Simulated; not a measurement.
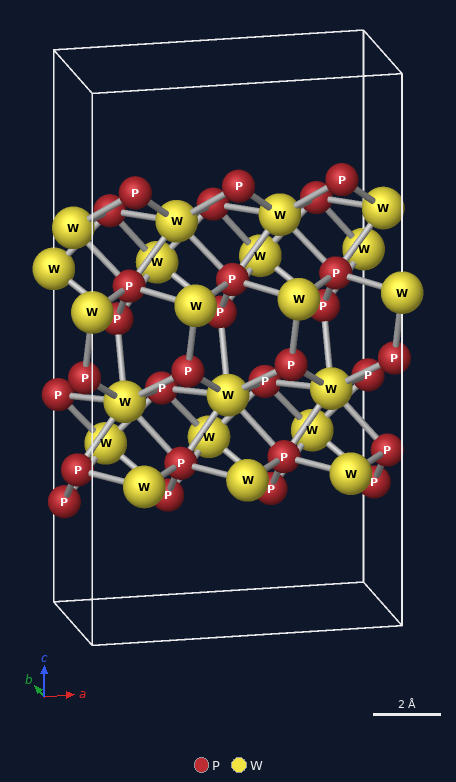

**Figure 1.** The structure (ball-and-stick view of the 3 × 1 repeat of the cell, with the vacuum cut short, seen slightly off an axis).

**Band-structure calculation of WP₂ (part 1 of 2)**

System: WP₂ (slab, 12 atoms in the cell).
Method: DFT PBE, spin-orbit coupling, plane waves, PAW.

The structure derives from an entry of the Crystallography Open Database. It belongs to a series of runs on one base structure; here: bands of the relaxed slab with spin-orbit coupling.

Log:
```
scf.n_extra_bands = 60 over 96 filled bands (N_el = 96.0): the run solves 156 bands
Engine: dft, aarch64-unknown-linux-gnu
Pseudopotentials: kind: paw_fr
Pseudopotential: P, paw_fr, valence charge 5, recommended cutoff 420 eV (normal), P.paw#standard-fr
Pseudopotential: W, paw_fr, valence charge 14, recommended cutoff 420 eV (normal), W.paw#standard-fr
Functional definition: PBE
  parameter kappa = 0.804
  parameter beta = 0.06672455060314922
  exchange = pbe_x(kappa = kappa, mu = beta*pi^2/3)
  correlation = pbe_c(beta = beta)
non-collinear run that drives no moment, with spin-orbit: no starting moment large enough to seed its density (crystal.atoms[].spin), no starting occupations that ask for one, no magnetisation constraint and no magnetic field, so the semilocal B_xc is pinned to zero
Crystal: 12 atoms, lattice volume = 400.855 Å³
Basis set: ecut = 420 eV, 7845 PW (Γ), exchange–correlation on 48×72×360 points (8 copies of the dense FFT grid, shifted against one another)
Bands: 156, of which v1, the nominal top of the filled ones, is band 96 counted from 1 (95 counted from 0)
Symmetry: 2 space group operations + 2 with time reversal
k-points: 24 of 77 (time reversal used)
Projection manifold: j_resolved (fully-relativistic pseudo-atomic orbitals)
Non-local potential: P, projectors of the file, l = 0: 2, l = 1: 4, l = 2: 4
Non-local potential: W, projectors of the file, l = 0: 3, l = 1: 4, l = 2: 4, l = 3: 2
PAW form: soft (Blöchl's): semilocal exchange-correlation on the pseudo side does not see the compensation charge
PAW one-centre angular grid: P, 110 points (default); XC on 64 Gauss nodes
PAW one-centre angular grid: W, 590 points (default); XC on 64 Gauss nodes
Initial density: superposition of atomic densities (neutral atoms: chi_scale 0, normalization atom)
Initial wavefunctions: pseudopotential atomic-orbital guess
Functional: x = pbe(κ = 0.804, μ = 0.2195149727645171), c = pbe(β = 0.06672455060314922)
SCF iter   1: F=—  HF=-47686.577630 eV  |F-HF|=—  |Δ(HF+E_count)|=         —  Δρ=3.27e-2  dr2=6.09e0  dr2_m=0.00e0 (ungated)  ethr=3.10e-3  |M|=0.00e0 ∫|m|=0.00e0 μB  |m|>n=0.0e0 m-floor=0.0e0 τ_xc=0.0e0  β_m=1.00  p=-0.000 e·Å  D=-7.76e-14 V/Å  ΔV_dip=0.00 eV  dr2_dipole=1.92e-6  V_vac-E_F(+/−)=6.33/6.33 eV  ⟨swp⟩=8.6  Hψ=23193  notcnv=0  defer=688
efield: sawtooth ramp at fractional position 0.9800 (placed from the atoms, in the widest stretch of the axis that holds none; the zero of the levels goes with the place), width 0.0400; the density the first Hamiltonian is built on has a dipole p = -0.000 e·Å; the dipole correction subtracts the counter field D = -7.76e-14 V/Å, which shifts the + side's vacuum level by +0.00 eV against the − side's; the planar-averaged density in the ramp window peaks in size at 4.3e-7 e/Å³
preconditioner: auto → LDOS  [metal: Δε(μ)=0.063 eV  Ē_g=9.953 eV  σ=0.100 eV  W_gap=0.32  n_scr=56 (ndim 8)  ℏωp=14.8 eV  f_vac=0.479  D(μ)=3.12/eV (n_scr^D=8)  β→1.0]
spin=Noncollinear: LDOS preconditioning applied to the charge; magnetization (m_x, m_y, m_z) channels mix plain (no charge-response kernel on spin).
SCF iter   2: F=—  HF=-47686.206200 eV  |F-HF|=—  |Δ(HF+E_count)|=   3.71e-1  Δρ=1.89e-2  dr2=4.47e0  dr2_m=0.00e0 (ungated)  ethr=3.10e-3  |M|=0.00e0 ∫|m|=0.00e0 μB  |m|>n=0.0e0 m-floor=0.0e0 τ_xc=0.0e0  β_m=0.82  p=0.000 e·Å  D=6.35e-5 V/Å  ΔV_dip=-0.00 eV  dr2_dipole=5.41e-5  V_vac-E_F(+/−)=4.32/4.32 eV  ⟨swp⟩=3.0  Hψ=6728  notcnv=0  defer=1242
SCF iter   3: F=—  HF=-47685.300976 eV  |F-HF|=—  |Δ(HF+E_count)|=   9.05e-1  Δρ=4.84e-3  dr2=2.85e-1  dr2_m=0.00e0 (ungated)  ethr=3.10e-3  |M|=0.00e0 ∫|m|=0.00e0 μB  |m|>n=0.0e0 m-floor=0.0e0 τ_xc=0.0e0  β_m=0.74  p=-0.000 e·Å  D=-2.68e-5 V/Å  ΔV_dip=0.00 eV  dr2_dipole=1.43e-6  V_vac-E_F(+/−)=5.12/5.12 eV  ⟨swp⟩=3.0  Hψ=4616  notcnv=0  defer=1242
SCF iter   4: F=—  HF=-47685.230196 eV  |F-HF|=—  |Δ(HF+E_count)|=   7.08e-2  Δρ=1.35e-3  dr2=2.23e-2  dr2_m=0.00e0 (ungated)  ethr=2.97e-4  |M|=0.00e0 ∫|m|=0.00e0 μB  |m|>n=0.0e0 m-floor=0.0e0 τ_xc=0.0e0  β_m=0.68  p=-0.000 e·Å  D=-1.08e-6 V/Å  ΔV_dip=0.00 eV  dr2_dipole=3.20e-7  V_vac-E_F(+/−)=4.95/4.95 eV  ⟨swp⟩=2.4  Hψ=5951  notcnv=0  defer=1220
SCF iter   5: F=—  HF=-47685.228446 eV  |F-HF|=—  |Δ(HF+E_count)|=   1.75e-3  Δρ=5.66e-4  dr2=3.18e-3  dr2_m=0.00e0 (ungated)  ethr=2.32e-5  |M|=0.00e0 ∫|m|=0.00e0 μB  |m|>n=0.0e0 m-floor=0.0e0 τ_xc=0.0e0  β_m=0.66  p=-0.000 e·Å  D=-4.30e-6 V/Å  ΔV_dip=0.00 eV  dr2_dipole=2.54e-8  V_vac-E_F(+/−)=4.91/4.91 eV  ⟨swp⟩=2.1  Hψ=4229  notcnv=0  defer=1220
SCF iter   6: F=—  HF=-47685.228743 eV  |F-HF|=—  |Δ(HF+E_count)|=   2.96e-4  Δρ=2.33e-4  dr2=5.69e-4  dr2_m=0.00e0 (ungated)  ethr=3.31e-6  |M|=0.00e0 ∫|m|=0.00e0 μB  |m|>n=0.0e0 m-floor=0.0e0 τ_xc=0.0e0  β_m=0.68  p=-0.000 e·Å  D=-2.66e-6 V/Å  ΔV_dip=0.00 eV  dr2_dipole=9.99e-10  V_vac-E_F(+/−)=4.90/4.90 eV  ⟨swp⟩=3.1  Hψ=4681  notcnv=0  defer=1220
SCF iter   7: F=—  HF=-47685.228908 eV  |F-HF|=—  |Δ(HF+E_count)|=   1.66e-4  Δρ=9.16e-5  dr2=5.84e-5  dr2_m=0.00e0 (ungated)  ethr=5.93e-7  |M|=0.00e0 ∫|m|=0.00e0 μB  |m|>n=0.0e0 m-floor=0.0e0 τ_xc=0.0e0  β_m=0.66  p=-0.000 e·Å  D=-7.46e-7 V/Å  ΔV_dip=0.00 eV  dr2_dipole=1.67e-9  V_vac-E_F(+/−)=4.90/4.90 eV  ⟨swp⟩=2.1  Hψ=3724  notcnv=0  defer=1220
SCF iter   8: F=—  HF=-47685.229018 eV  |F-HF|=—  |Δ(HF+E_count)|=   1.10e-4  Δρ=2.81e-5  dr2=8.42e-6  dr2_m=0.00e0 (ungated)  ethr=6.08e-8  |M|=0.00e0 ∫|m|=0.00e0 μB  |m|>n=0.0e0 m-floor=0.0e0 τ_xc=0.0e0  β_m=0.64  p=-0.000 e·Å  D=-3.71e-7 V/Å  ΔV_dip=0.00 eV  dr2_dipole=3.96e-11  V_vac-E_F(+/−)=4.90/4.90 eV  ⟨swp⟩=2.2  Hψ=5022  notcnv=0  defer=1220
SCF iter   9: F=—  HF=-47685.229020 eV  |F-HF|=—  |Δ(HF+E_count)|=   2.10e-6  Δρ=9.50e-6  dr2=6.21e-7  dr2_m=0.00e0 (ungated)  ethr=8.77e-9  |M|=0.00e0 ∫|m|=0.00e0 μB  |m|>n=0.0e0 m-floor=0.0e0 τ_xc=0.0e0  β_m=0.65  p=-0.000 e·Å  D=-1.47e-7 V/Å  ΔV_dip=0.00 eV  dr2_dipole=1.68e-11  V_vac-E_F(+/−)=4.90/4.90 eV  ⟨swp⟩=2.4  Hψ=4697  notcnv=0  defer=1220
SCF iter  10: F=—  HF=-47685.229021 eV  |F-HF|=—  |Δ(HF+E_count)|=   4.21e-7  Δρ=3.87e-6  dr2=1.29e-7  dr2_m=0.00e0 (ungated)  ethr=1.04e-10  |M|=0.00e0 ∫|m|=0.00e0 μB  |m|>n=0.0e0 m-floor=0.0e0 τ_xc=0.0e0  β_m=0.65  p=-0.000 e·Å  D=-5.74e-8 V/Å  ΔV_dip=0.00 eV  dr2_dipole=4.51e-12  V_vac-E_F(+/−)=4.90/4.90 eV  ⟨swp⟩=27.1  Hψ=41596  notcnv=0
SCF iter  11: F=-47685.229021 eV  HF=-47685.229021 eV  |F-HF|=1.75e-8  |Δ(HF+E_count)|=   8.49e-8  Δρ=1.25e-6  dr2=9.60e-9  dr2_m=0.00e0 (ungated)  ethr=1.04e-10  |M|=0.00e0 ∫|m|=0.00e0 μB  |m|>n=0.0e0 m-floor=0.0e0 τ_xc=0.0e0  p=-0.000 e·Å  D=-2.15e-8 V/Å  ΔV_dip=0.00 eV  dr2_dipole=7.17e-13  V_vac-E_F(+/−)=4.90/4.90 eV  ⟨swp⟩=13.9  Hψ=24423  notcnv=0
SCF 1 converged in 11 iterations: F = -47685.229021 eV  dr2 = 9.60e-9
  greatest PAW one-centre occupation: 1.000 electrons in one spin orbital (limit 2), on the W atom at site 7 (counted from 0), in its partial waves of l = 0
```

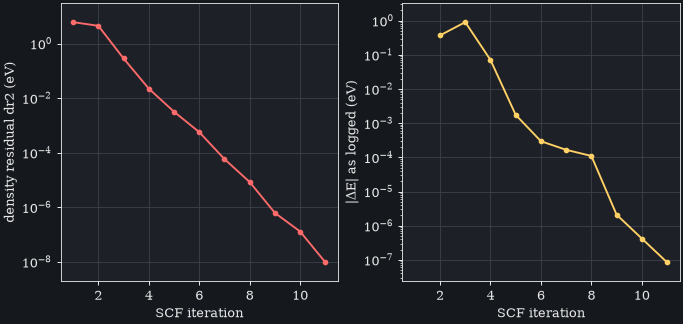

**Figure 2.** Convergence of the self-consistent field: density residual dr2 and size of the energy change against the SCF iteration. The residual falls at every step.

```
NSCF: frozen V_eff on 49 k-points
efield: sawtooth ramp at fractional position 0.9800 (kept from the solve that this one continues, or follows in the run), width 0.0400; the density the first Hamiltonian is built on has a dipole p = -0.000 e·Å; the dipole correction subtracts the counter field D = -2.15e-8 V/Å, which shifts the + side's vacuum level by +0.00 eV against the − side's; the planar-averaged density in the ramp window peaks in size at 3.2e-7 e/Å³
WARN: The output density's exchange-correlation potential varies sharply where the density is thin. Do not read a vacuum level from v_tot or v_xc, or from such a field of the output density. On a cell that repeats whose density bears no net charge and no dipole along the vacuum's axis use v_es (v_loc + v_h of the components); under efield.dipole_correction with no amplitude use v_es + v_field, which holds any external_charges[].barrier, or the levels of the report's work_function block, which leave it out; under a non-zero efield.amplitude the vacuum is tilted and has no level; on a cell that repeats and bears such a dipole with no correction it is tilted too, and efield.dipole_correction with no amplitude gives each side of its ramp a level where efield: is served; in a cell that repeats whose density bears a net charge (total_charge, or a fill off its count) it is curved and has none; of a slab under crystal.periodic whose density bears no net charge use v_es, which has a level on each side, short of where the two are joined; of another it falls or rises all the way out and has none; of a slab beside external_charges read slab_vacuum_level instead, which it has where they leave it neutral. The grid or the basis barely resolves most such structure, and the values can differ between equally converged runs; as a rule a tighter scf.convergence.dr2_threshold does not remove it. Where the density itself ripples (under the LDA too) a higher basis.ecutwfc lessens it. The files hold the spikes' plane waves up to the density's cutoff. Files: v_tot_of_output_density and the like, and their columns of v_z.tsv (output.write_potential); v_xc_of_output_density and the like, and their columns of v_comp_z.tsv (output.write_potential_components). Measured: with its Gaussian average of σ = 0.25 Å subtracted twice, the exchange-correlation potential is over 0.1 eV at 32 of the grid points where the equally averaged density (valence and model cores) is under 1e-3 e/Å³, and 0.150 eV at the most among them, at an averaged density of 8.7e-4 e/Å³. The input density's (outcome.potential() and, of a run that writes arrays, v_tot and v_xc) is over 0.1 eV, so measured, at 32 points of its own thin density, 0.151 eV at the most. See output.write_potential in the manual, Limitations
SCF converged after 11 iterations
Magnetization: |M| = 0.0000 μB,  M = (+0.0000, +0.0000, +0.0000) μB
Absolute magnetization: 0.0000 μB (∫|m|)
  site 0: m = (+0.0000, +0.0000, +0.0000) μB, |m| = 0.0000 μB  (R = 0.92 Å)
  site 1: m = (+0.0000, +0.0000, +0.0000) μB, |m| = 0.0000 μB  (R = 1.01 Å)
  site 2: m = (+0.0000, +0.0000, +0.0000) μB, |m| = 0.0000 μB  (R = 0.92 Å)
  site 3: m = (+0.0000, +0.0000, +0.0000) μB, |m| = 0.0000 μB  (R = 0.89 Å)
  site 4: m = (+0.0000, +0.0000, +0.0000) μB, |m| = 0.0000 μB  (R = 1.03 Å)
  site 5: m = (+0.0000, +0.0000, +0.0000) μB, |m| = 0.0000 μB  (R = 0.89 Å)
  site 6: m = (+0.0000, +0.0000, +0.0000) μB, |m| = 0.0000 μB  (R = 0.89 Å)
  site 7: m = (+0.0000, +0.0000, +0.0000) μB, |m| = 0.0000 μB  (R = 1.03 Å)
  site 8: m = (+0.0000, +0.0000, +0.0000) μB, |m| = 0.0000 μB  (R = 0.89 Å)
  site 9: m = (+0.0000, +0.0000, +0.0000) μB, |m| = 0.0000 μB  (R = 0.92 Å)
  site 10: m = (+0.0000, +0.0000, +0.0000) μB, |m| = 0.0000 μB  (R = 1.01 Å)
  site 11: m = (+0.0000, +0.0000, +0.0000) μB, |m| = 0.0000 μB  (R = 0.92 Å)
Free energy (F): -47685.229021 eV
Harris-Foulkes:  -47685.229021 eV  (|F-HF|=1.75e-8)
Internal energy: -47685.206847 eV  (E = F + TS)
E sigma→0 (E₀):  -47685.217934 eV
Entropy (-TS):   -0.022174 eV (-1.848 meV/atom)
Fermi energy:    4.113138 eV
Dipole field:    D = 0.000001 V/Å  (p = 0.000002 e·Å, saw-weighted, corrected)
Work function:   Φ+ = 4.8961 eV   Φ− = 4.8961 eV
Levels:          The Fermi level and band energies are counted from a zero that moves with the ramp; work functions are not
--- Per-component energies (eV) ---
  E_band       = -1485.748861
  E_kinetic    = 2378.654262
  E_local      = -75222.155857  (includes V_loc(G=0)·N_el)
  E_nonlocal   = 252.710986
  E_hartree    = 36555.022566
  E_xc         = -1563.554350
  E_vxc        = -1447.894419  (∫ρ·V_xc dr)
  E_paw        = -38888.476457  (= ΣΔE_a)
  E_vpaw       = -557.108925  (= ΣTr[D̂ρ^β])
  E_aug_tail   = -0.000202  (compensation charges beyond the density's cutoff)
  E_efield     = 0.000000  (sawtooth field / dipole correction)
  E_vefield    = 0.000000  (∫n·V_field dr)
  E_ewald      = 28802.592206
  E_smearing   = -0.022174  (= −TS)
  E_closure    = 0.000000  (closes the sum)
  Σ components = -47685.229021   (vs F -47685.229021, Δ=0.00e0)
--- Forces (eV/Å), atoms counted from 1 ---
  atom   1  P      0.00000000     0.00008308    -0.02645486
  atom   2  W      0.00000000     0.02210268     0.04764355
  atom   3  P      0.00000000    -0.00671347    -0.04587754
  atom   4  P      0.00000000    -0.02640008     0.00292617
  atom   5  W      0.00000000    -0.00004246     0.01204473
  atom   6  P      0.00000000     0.01095536     0.00551282
  atom   7  P      0.00000000     0.01095527    -0.00551288
  atom   8  W      0.00000000    -0.00004333    -0.01204468
  atom   9  P      0.00000000    -0.02639970    -0.00292629
  atom  10  P      0.00000000    -0.00671340     0.04587741
  atom  11  W      0.00000000     0.02210263    -0.04764354
  atom  12  P      0.00000000     0.00008310     0.02645456
  max |Σ_I F_I| component: 3.03e-5 eV/Å
--- Band table (eV; the first three rows and the last of 24) ---
```

Timing: the PBE single point with spin-orbit coupling behind this (12 atoms in its input) took 52 min (wall time) on 2 threads of Arm Neoverse N1, with a peak memory of 4.6 GiB. Launch command: `dft run input.yaml --threads 2 --pin off --max-ram 5632MiB --backend cpu --events-out ev --progress --plain --runs-dir out`. The host was shared with other jobs. The program was a development build.
